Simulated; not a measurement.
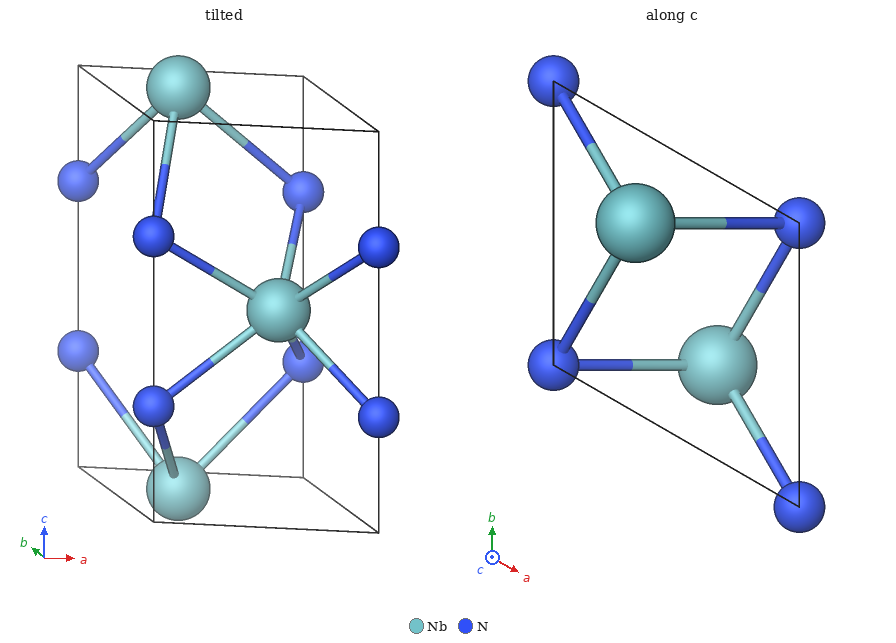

An orthographic ball-and-stick view of the structure, slightly off an axis and along the c axis. The parallelepiped is the conventional unit cell.

The cell is given by a = 3.00 Å, b = 3.00 Å, c = 5.43 Å, α = 90.00°, β = 90.00°, γ = 120.00°.

Bonding distances used: N–Nb up to 2.78 Å, Nb–Nb up to 3.02 Å (cut-off distances).

Question: Count the atoms and give the formula.

Answer: NbN. The cell holds 2 Nb, 2 N, counting shared atoms by their share.

Question: Space group?

Answer: P-6m2 (No. 187), with Nb on 1c, Nb on 1f and N on 2g.

It goes back to a structure as deposited in the Crystallography Open Database. The cell was then strained or its atoms displaced on purpose. It was run through an electronic-structure code as a DFT input.

At this level of theory the cell isn't at rest (compressed, at 6 GPa and force components up to 4.8 eV/Å), so its distances can differ from those at equilibrium, the more so the softer the solid.

Timing: the PBEsol single point behind this (4 atoms in its input) took 9 s of wall time on one thread (processor not recorded). The program was a development build.
